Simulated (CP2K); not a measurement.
# Energy of Se along an even scaling of the cell

System: Se (Pm-3m, 1 atom in the cell).
Method: Kohn-Sham DFT of a periodic cell, PBE, GTH-PBE with UZH-TZVP basis, no spin polarisation (CP2K 2026.2).

The 6 runs differ only in the geometry, by an even scaling of the cell at fixed fractional positions. The structure derives from a Materials Project entry.

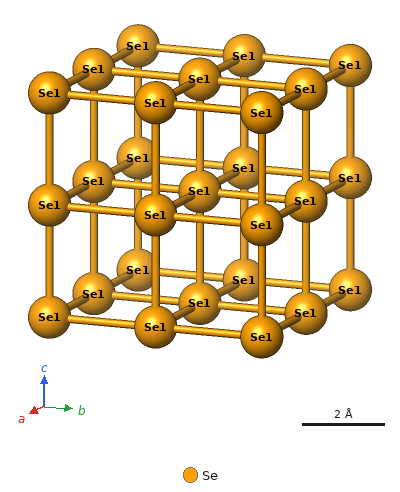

Figure 1. The structure of run 4 (ball-and-stick view of the cell of the calculation, repeated 2 × 2 × 2, seen slightly off an axis; atoms are numbered from 1 in the order of the input).

### Input of run 4
```
&GLOBAL
  PROJECT se_eos
  RUN_TYPE ENERGY_FORCE
  PRINT_LEVEL LOW
&END GLOBAL
&FORCE_EVAL
  METHOD QS
  STRESS_TENSOR ANALYTICAL
  &DFT
    BASIS_SET_FILE_NAME BASIS_MOLOPT_UZH
    POTENTIAL_FILE_NAME POTENTIAL_UZH
    WFN_RESTART_FILE_NAME previous-RESTART.kp
    &MGRID
      CUTOFF 450
      REL_CUTOFF 60
      NGRIDS 4
    &END MGRID
    &QS
      METHOD GPW
      EPS_DEFAULT 1.0E-10
    &END QS
    &KPOINTS
      SCHEME MONKHORST-PACK 9 9 9
      GAMMA_CENTERED T
      SYMMETRY T
      SYMMETRY_BACKEND SPGLIB
    &END KPOINTS
    &SCF
      SCF_GUESS RESTART
      EPS_SCF 1.0E-6
      MAX_SCF 100
      ADDED_MOS 8
      CHOLESKY OFF
      EPS_EIGVAL 1.0E-7
      &DIAGONALIZATION ON
        ALGORITHM STANDARD
      &END DIAGONALIZATION
      &MIXING ON
        METHOD BROYDEN_MIXING
        ALPHA 0.4
        BETA 1.5
        NBUFFER 8
      &END MIXING
      &SMEAR ON
        METHOD FERMI_DIRAC
        ELECTRONIC_TEMPERATURE [K] 580.226
      &END SMEAR
    &END SCF
    &XC
      &XC_FUNCTIONAL PBE
      &END XC_FUNCTIONAL
    &END XC
    &PRINT
      &KPOINTS ON
      &END KPOINTS
      &MULLIKEN ON
      &END MULLIKEN
      &MO ON
        ENERGIES T
        OCCUPATION_NUMBERS T
        &EACH
          QS_SCF 0
        &END EACH
        ADD_LAST NUMERIC
      &END MO
    &END PRINT
  &END DFT
  &SUBSYS
    &CELL
      A 2.8291765626 0.0000000000 0.0000000000
      B 0.0000000000 2.8291765626 0.0000000000
      C 0.0000000000 0.0000000000 2.8291765626
      PERIODIC XYZ
    &END CELL
    &COORD
      SCALED
      Se  0.0000000000 0.0000000000 0.0000000000
    &END COORD
    &KIND Se
      BASIS_SET TZVP-MOLOPT-PBE-GTH-q6
      POTENTIAL GTH-PBE-q6
    &END KIND
    &PRINT
      &ATOMIC_COORDINATES ON
      &END ATOMIC_COORDINATES
      &CELL ON
      &END CELL
      &SYMMETRY ON
      &END SYMMETRY
    &END PRINT
  &END SUBSYS
  &PRINT
    &FORCES ON
    &END FORCES
    &STRESS_TENSOR ON
    &END STRESS_TENSOR
  &END PRINT
&END FORCE_EVAL
```

Command:
```bash
OMP_NUM_THREADS=1 cp2k.psmp -i se_eos.inp -o se_eos.out
```

Run 3 differs from it as follows:
```diff
-      A 2.8291765626 0.0000000000 0.0000000000
-      B 0.0000000000 2.8291765626 0.0000000000
-      C 0.0000000000 0.0000000000 2.8291765626
+      A 2.7916996126 0.0000000000 0.0000000000
+      B 0.0000000000 2.7916996126 0.0000000000
+      C 0.0000000000 0.0000000000 2.7916996126
```

### Results, with one run withheld

```tsv
run	volume per atom (Å³)	free energy per atom, from the lowest run given (meV)	pressure (GPa)
1	20.869	47.01	8.02
2	21.313	27.71	5.94
3	21.757	?	?
4	22.645	0.48	0.87
5	23.089	0.00	−0.50
6	23.533	3.13	−1.74
```

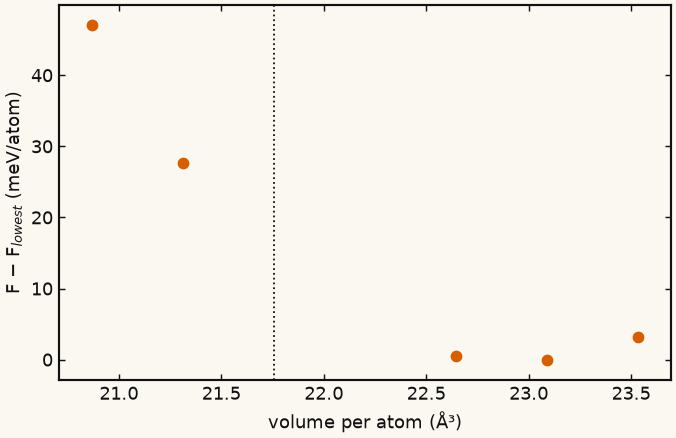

Figure 2. Free energy per atom of the runs given; the dotted line marks run 3.

Estimate the energy of run 3 from the others.

A cubic polynomial in V^(−2/3) (the Birch–Murnaghan form), fitted to the 5 runs given, misses them by under 0.01 meV per atom. With x = V^(−2/3) − 0.12641 Å⁻², it reads F = 4.2569 + 3648.4 x + 7.3849e+05 x² + 9.084e+05 x³ (meV per atom). At run 3 it gives 13.87 meV per atom, and the run itself gives 13.88. The slope of the fit gives a pressure −dF/dV of 4.07 GPa there, and the run prints 4.07 GPa. The fit has its minimum at 22.922 Å³ per atom, where V d²F/dV² gives 69.8 GPa: the bulk modulus at this level, since symmetry fixes the shape and the positions.

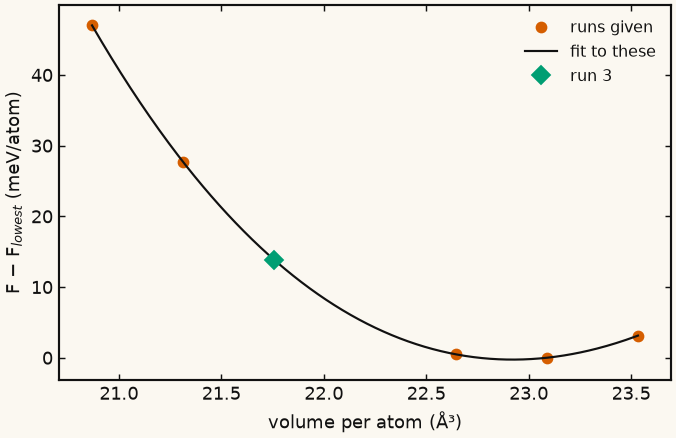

Figure 3. The fit and the withheld run.

### Some lines of the output (run 3)
```
[...]
  Step     Update method      Time    Convergence         Total energy    Change
  Fermi energy:                                                 0.22337099175822
  Total energy:                                                -9.42209015128939
  Total energy (extrapolated to T->0):                         -9.42196824018396
 MO| E(Fermi):            0.223371 a.u.          6.078234 eV
 MO| Band gap:            0.003038 a.u.          0.082674 eV
 MO| Band gap:            0.072694 a.u.          1.978108 eV
 MO| Band gap:            0.180634 a.u.          4.915311 eV
 MO| Band gap:            0.288750 a.u.          7.857280 eV
 MO| Band gap:            0.343640 a.u.          9.350933 eV
 MO| Band gap:            0.010706 a.u.          0.291332 eV
 MO| Band gap:            0.109346 a.u.          2.975460 eV
 MO| Band gap:            0.219168 a.u.          5.963874 eV
 MO| Band gap:            0.276259 a.u.          7.517397 eV
```

Time and hardware: 6 timed runs behind this (PBE single point) took 4.1 to 5.2 s of wall time each (median 4.3 s), on one thread of Intel Xeon 6975P-C (Granite Rapids). The hosts were shared with other jobs, which can slow a run.
